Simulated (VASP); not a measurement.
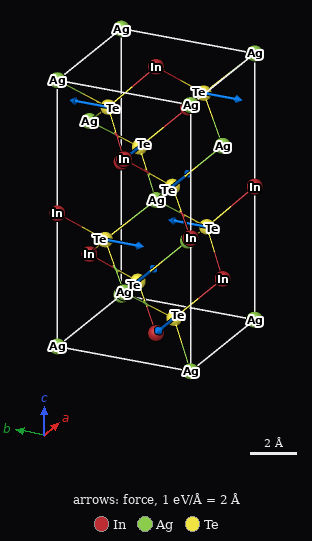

Starting geometry of a crystal of InAgTe₂ (set up in I-42d) with the computed forces as blue arrows. The picture is a ball-and-stick view of the conventional cell (2 times the calculation's cell), seen from a free direction. Lengths and directions refer to the drawn axes.

The run lets cell and atoms move.

Theory: Kohn-Sham DFT of a periodic cell, PBE, VASP PAW PBE potentials, minimal (VASP).

Input
```
SYSTEM = InAgTe2
  PREC = Accurate
  ENCUT = 300
  EDIFF = 1E-6
  ISMEAR = 0
  SIGMA = 0.03
  LREAL = .False.
  LASPH = .True.
  NELM = 80
  ALGO = Normal
  ISIF = 3
  LWAVE = .False.
  LCHARG = .False.
  GGA = PE
  IBRION = 2
  NSW = 90
  EDIFFG = -0.01
  KPAR = 2
```

Command:
```bash
cat potpaw_PBE.64/In/POTCAR potpaw_PBE.64/Ag/POTCAR potpaw_PBE.64/Te/POTCAR > POTCAR
mpirun -np 2 vasp_std > vasp.out
```

> What follows when this structure is relaxed?

It isn't relaxed: the largest force vector, on Te atoms, is 0.98 eV/Å. The atoms end up moving mostly along the starting forces (cosine between the two patterns 1.00). The largest moves relative to the cell, 0.12 Å, are those of Te atoms. In and Ag stay in place. Cell: a = b 6.467 → 6.572 Å (+1.6 %), c 12.633 → 13.013 Å (+3.0 %). Volume +6.4 %. Among the contacts that change: In–Te 2.735 → 2.862 Å, Ag–Te 2.824 → 2.812 Å. Among the angles between lasting bonds that change: Ag–Te–Ag 106.3° → 110.6°, In–Te–In 111.4° → 107.8°, Te–Ag–Te 112.0° → 109.3°. The space group stays I-42d (No. 122). Over 12 geometry steps the energy falls by 48.0 meV per atom. The largest force component goes from 0.98 to 0.0057 eV/Å. Pressure: 3.50 GPa at the start and 0.00 GPa at the end.

Time and hardware: the PBE cell relaxation behind this (8 atoms in its input) took 6.4 min of wall time on 2 MPI ranks of AMD EPYC 7R13 (Zen 3). The host was shared with other jobs.
